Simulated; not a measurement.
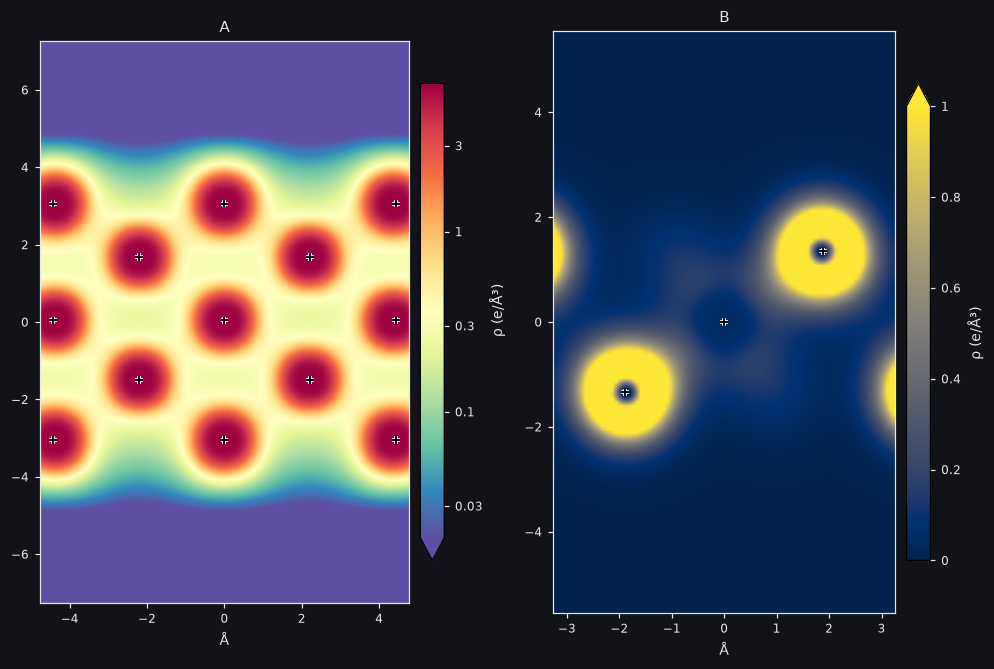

The valence electron density of 2 systems, each on a plane through atoms (crosses mark nuclei in the plane).

These are results of an electronic-structure code, DFT PBE+D3(BJ), scalar-relativistic, plane waves, PAW, not measurements.

System 1: Mo (slab), the (11̄0) plane of the calculation cell, a cut from vacuum to vacuum. Relaxed with some atoms or directions held in place (force components of up to 0.9 eV/Å remain); computed without spin polarisation.

```
Mo
1.0
     6.26043    0.00000    0.00000
     0.00000    6.26043    0.00000
     0.00000    0.00000   22.26043
Mo
20
Cartesian
  1.5651 4.6953 8.0000
  1.5651 1.5651 8.0000
  4.6953 4.6953 8.0000
  4.6953 1.5651 8.0000
  3.1302 3.1302 9.5651
  3.1302 0.0000 9.5651
  0.0000 3.1302 9.5651
  0.0000 0.0000 9.5651
  4.6953 1.5651 11.1011
  4.6953 4.6953 11.1011
  1.5651 1.5651 11.1011
  1.5651 4.6953 11.1011
  0.0000 0.0000 12.7428
  0.0000 3.1302 12.7428
  3.1302 0.0000 12.7428
  3.1302 3.1302 12.7428
  1.5651 4.6953 14.1196
  1.5651 1.5651 14.1196
  4.6953 4.6953 14.1196
  4.6953 1.5651 14.1196
```

System 2: AlCl$_{3}$ (slab), the (010) plane of the calculation cell, a cut from vacuum to vacuum. Changed on purpose from its base cell (biaxial strain -0.020, atoms relaxed).

Match each panel to its system.

Answer. Panel A is system 1, Mo: the plane holds Mo. Mo–Mo (2.61 Å): ρ at the midpoint is about 0.48 e/Å³. Panel B is system 2, AlCl$_{3}$: the plane holds Al and Cl. Al–Cl (2.32 Å): ρ at the midpoint is about 0.51 e/Å³.

Cost: of two timed runs behind this (PBE+D3(BJ) relaxation; inputs of 8 to 20 atoms), the shorter took 46 s of wall time and the longer 74 s, on 2 to 4 threads of Arm Neoverse V2 or Intel Xeon Platinum 8488C (Sapphire Rapids). Launch command of the longer: `dft run input.yaml --threads 4 --pin off --max-ram 10240MiB --backend cpu --events-out ev --progress --plain --runs-dir out`. The hosts were shared, so the times are rough. The program was a development build.
